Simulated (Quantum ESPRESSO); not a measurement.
**Run report: Cr, relaxation of cell and atoms (part 2 of 2)**

The same run, continued: Cr (1 atom in the cell); Kohn-Sham DFT of a periodic cell, PBEsol, SSSP 1.3 efficiency PBE, spin-polarised (Quantum ESPRESSO 7.5); cutoff 857.16 eV, 12×12×12 k-mesh, fermi-dirac of 0.05 eV, collinear spins. The structure derives from a Materials Project entry.

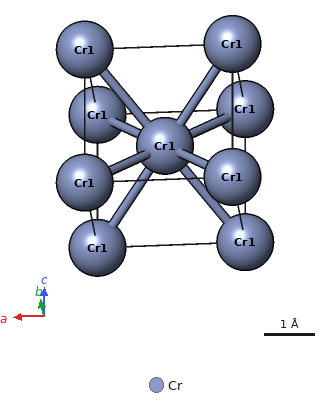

The input geometry (ball-and-stick view of the cell 2 times as large as that of the calculation, set on its symmetry axes, seen at an oblique angle; atoms are numbered from 1 in the order of the input).

### What the program printed, continued
```
     total energy              =    -175.25212008 Ry
     estimated scf accuracy    <       0.00150334 Ry

     total magnetization       =    -0.08 Bohr mag/cell
     absolute magnetization    =     0.08 Bohr mag/cell

     iteration #  8     ecut=    63.00 Ry     beta= 0.30
     Davidson diagonalization with overlap
     ethr =  1.07E-05,  avg # of iterations =  1.3

     negative rho (up, down):  3.135E-04 3.195E-04

     total energy              =    -175.25298280 Ry
     estimated scf accuracy    <       0.00010741 Ry

     total magnetization       =     0.02 Bohr mag/cell
     absolute magnetization    =     0.03 Bohr mag/cell

     iteration #  9     ecut=    63.00 Ry     beta= 0.30
     Davidson diagonalization with overlap
     ethr =  7.67E-07,  avg # of iterations =  1.8

     negative rho (up, down):  3.111E-04 3.202E-04

     total energy              =    -175.25301965 Ry
     estimated scf accuracy    <       0.00001343 Ry

     total magnetization       =     0.00 Bohr mag/cell
     absolute magnetization    =     0.01 Bohr mag/cell

     iteration # 10     ecut=    63.00 Ry     beta= 0.30
     Davidson diagonalization with overlap
     ethr =  9.59E-08,  avg # of iterations =  1.2

     negative rho (up, down):  3.156E-04 3.167E-04

     total energy              =    -175.25302652 Ry
     estimated scf accuracy    <       0.00001537 Ry

     total magnetization       =     0.01 Bohr mag/cell
     absolute magnetization    =     0.01 Bohr mag/cell

[... 54 further cycles ...]
     iteration #  3     ecut=    63.00 Ry     beta= 0.30
     Davidson diagonalization with overlap
     ethr =  8.64E-04,  avg # of iterations =  1.9

     negative rho (up, down):  3.778E-04 3.778E-04

     total energy              =    -175.26105468 Ry
     estimated scf accuracy    <       0.00564115 Ry

     total magnetization       =    -0.00 Bohr mag/cell
     absolute magnetization    =     0.00 Bohr mag/cell

     iteration #  4     ecut=    63.00 Ry     beta= 0.30
     Davidson diagonalization with overlap
     ethr =  4.03E-05,  avg # of iterations =  2.2

     negative rho (up, down):  3.689E-04 3.689E-04

     total energy              =    -175.26023766 Ry
     estimated scf accuracy    <       0.01163796 Ry

     total magnetization       =    -0.00 Bohr mag/cell
     absolute magnetization    =     0.00 Bohr mag/cell

     iteration #  5     ecut=    63.00 Ry     beta= 0.30
     Davidson diagonalization with overlap
     ethr =  4.03E-05,  avg # of iterations =  1.9

     negative rho (up, down):  3.673E-04 3.673E-04

     total energy              =    -175.26361203 Ry
     estimated scf accuracy    <       0.00116330 Ry

     total magnetization       =    -0.00 Bohr mag/cell
     absolute magnetization    =     0.00 Bohr mag/cell

     iteration #  6     ecut=    63.00 Ry     beta= 0.30
     Davidson diagonalization with overlap
     ethr =  8.31E-06,  avg # of iterations =  1.1

     negative rho (up, down):  3.644E-04 3.644E-04

     total energy              =    -175.26379281 Ry
     estimated scf accuracy    <       0.00001146 Ry

     total magnetization       =    -0.00 Bohr mag/cell
     absolute magnetization    =     0.00 Bohr mag/cell

     iteration #  7     ecut=    63.00 Ry     beta= 0.30
     Davidson diagonalization with overlap
     ethr =  8.19E-08,  avg # of iterations =  1.9

     negative rho (up, down):  3.645E-04 3.645E-04

     total energy              =    -175.26379600 Ry
     estimated scf accuracy    <       0.00000018 Ry

     total magnetization       =     0.00 Bohr mag/cell
     absolute magnetization    =     0.00 Bohr mag/cell

     iteration #  8     ecut=    63.00 Ry     beta= 0.30
     Davidson diagonalization with overlap
     ethr =  1.26E-09,  avg # of iterations =  1.3

     negative rho (up, down):  3.647E-04 3.647E-04

     total energy              =    -175.26379595 Ry
     estimated scf accuracy    <       0.00000020 Ry

     total magnetization       =     0.00 Bohr mag/cell
     absolute magnetization    =     0.00 Bohr mag/cell

     iteration #  9     ecut=    63.00 Ry     beta= 0.30
     Davidson diagonalization with overlap
     ethr =  1.26E-09,  avg # of iterations =  1.1

     negative rho (up, down):  3.646E-04 3.646E-04

     total energy              =    -175.26379598 Ry
     estimated scf accuracy    <       0.00000001 Ry

     total magnetization       =     0.00 Bohr mag/cell
     absolute magnetization    =     0.00 Bohr mag/cell

     iteration # 10     ecut=    63.00 Ry     beta= 0.30
     Davidson diagonalization with overlap
     ethr =  9.47E-11,  avg # of iterations =  1.0

     negative rho (up, down):  3.647E-04 3.647E-04

     total energy              =    -175.26379598 Ry
     estimated scf accuracy    <          4.3E-09 Ry

     total magnetization       =     0.00 Bohr mag/cell
     absolute magnetization    =     0.00 Bohr mag/cell

     iteration # 11     ecut=    63.00 Ry     beta= 0.30
     Davidson diagonalization with overlap
     ethr =  3.10E-11,  avg # of iterations =  1.1

     negative rho (up, down):  3.647E-04 3.647E-04

     total energy              =    -175.26379599 Ry
     estimated scf accuracy    <          2.4E-11 Ry

     total magnetization       =     0.00 Bohr mag/cell
     absolute magnetization    =     0.00 Bohr mag/cell

     iteration # 12     ecut=    63.00 Ry     beta= 0.30
     Davidson diagonalization with overlap
     ethr =  1.75E-13,  avg # of iterations =  2.0

     negative rho (up, down):  3.646E-04 3.646E-04

     Magnetic moment per site  (integrated on atomic sphere of radius R)
     atom   1 (R=0.369)  charge= 11.9343  magn=  0.0000

     End of self-consistent calculation

     Number of k-points >= 100: set verbosity='high' to print the bands.

     the Fermi energy is    22.4066 ev

!    total energy              =    -175.26379599 Ry
     estimated scf accuracy    <          1.6E-13 Ry
     smearing contrib. (-TS)   =      -0.00022923 Ry
     internal energy E=F+TS    =    -175.26356676 Ry

     The total energy is F=E-TS. E is the sum of the following terms:
     one-electron contribution =     -48.48403304 Ry
     hartree contribution      =      33.73761220 Ry
     xc contribution           =     -22.31842050 Ry
     ewald contribution        =    -138.19872543 Ry

     total magnetization       =     0.00 Bohr mag/cell
     absolute magnetization    =     0.00 Bohr mag/cell

     convergence has been achieved in  12 iterations

     negative rho (up, down):  3.646E-04 3.646E-04

     Forces acting on atoms (cartesian axes, Ry/au):

     atom    1 type  1   force =     0.00000000    0.00000000    0.00000000

     Total force =     0.000000     Total SCF correction =     0.000000

     Computing stress (Cartesian axis) and pressure

     negative rho (up, down):  3.646E-04 3.646E-04
          total   stress  (Ry/bohr**3)                   (kbar)     P=      298.75
   0.00203088   0.00000000   0.00000000          298.75        0.00        0.00
   0.00000000   0.00203088   0.00000000            0.00      298.75        0.00
   0.00000000   0.00000000   0.00203088            0.00        0.00      298.75

=------------------------------------------------------------------------------=
   JOB DONE.
=------------------------------------------------------------------------------=
```

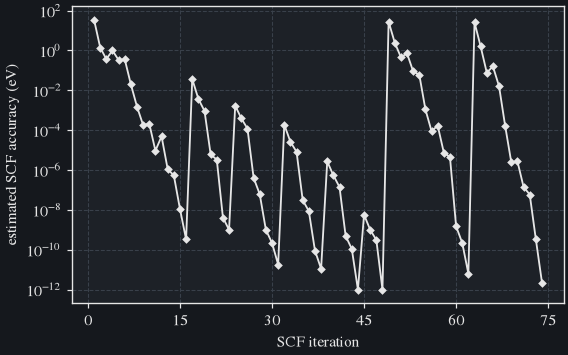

Convergence of the self-consistent field: estimated SCF accuracy against the iteration. The field takes 74 iterations in all.

The run was set up as follows.

### Input file
```
&CONTROL
  calculation = 'vc-relax'
  prefix = 'pwscf'
  outdir = './tmp'
  pseudo_dir = './pseudo'
  tprnfor = .true.
  tstress = .true.
  disk_io = 'low'
  nstep = 40
  forc_conv_thr = 0.0004
  etot_conv_thr = 1d-05
/
&SYSTEM
  ibrav = 0
  nat = 1
  ntyp = 1
  ecutwfc = 63
  ecutrho = 506
  nbnd = 16
  input_dft = 'pbesol'
  occupations = 'smearing'
  smearing = 'fd'
  degauss = 0.00367493
  nspin = 2
  starting_magnetization(1) = 0.2143
/
&ELECTRONS
  conv_thr = 2d-10
  electron_maxstep = 120
  mixing_beta = 0.3
/
&IONS
  ion_dynamics = 'bfgs'
/
&CELL
  cell_dynamics = 'bfgs'
  press = 300
  press_conv_thr = 0.3
/
ATOMIC_SPECIES
Cr    51.9961 cr_pbe_v1.5.uspp.F.UPF
CELL_PARAMETERS angstrom
  -1.4844496776    1.4844496776    1.4844496776
   1.4844496776   -1.4844496776    1.4844496776
   1.4844496776    1.4844496776   -1.4844496776
ATOMIC_POSITIONS crystal
Cr     0.0000000000    0.0000000000    0.0000000000
K_POINTS automatic
12 12 12 0 0 0
```

Run as:
```bash
OMP_NUM_THREADS=1 pw.x -in pw.in > pw.out
```

### Summary

```json
{"quantity": "outcome", "value": "converged"}
{"quantity": "space group (tolerance 0.01 Å)", "value": "Im-3m (229)"}
{"quantity": "electrons treated", "value": "14"}
{"quantity": "free energy", "value": "−2384.5854 eV"}
{"quantity": "Fermi energy", "value": "22.407 eV"}
{"quantity": "gap on the k-point mesh", "value": "none (metallic)"}
{"quantity": "net moment of the cell", "value": "0.00 μB"}
{"quantity": "integrated absolute moment", "value": "0.00 μB"}
{"quantity": "pressure", "value": "29.88 GPa"}
{"quantity": "final volume", "value": "10.19 Å³"}
{"quantity": "largest force (length of the vector) at the end", "value": "under 0.001 eV/Å"}
{"quantity": "final cell", "value": "a = 2.365 Å, b = 2.365 Å, c = 2.365 Å, α = 109.47°, β = 109.47°, γ = 109.47°"}
{"quantity": "hardware", "value": "1 thread of Arm Neoverse N1, 98 GiB of memory available, shared host"}
{"quantity": "wall time", "value": "4.8 min"}
{"quantity": "peak memory", "value": "0.11 GiB"}
```

### Remarks

Also noted for this run: potentials made for another functional. Notes on the run: negative rho. Points of doubt noted for this run: potentials made for another functional. The cell is under a pressure of 30 GPa at this level, so it is not at its volume of zero pressure.
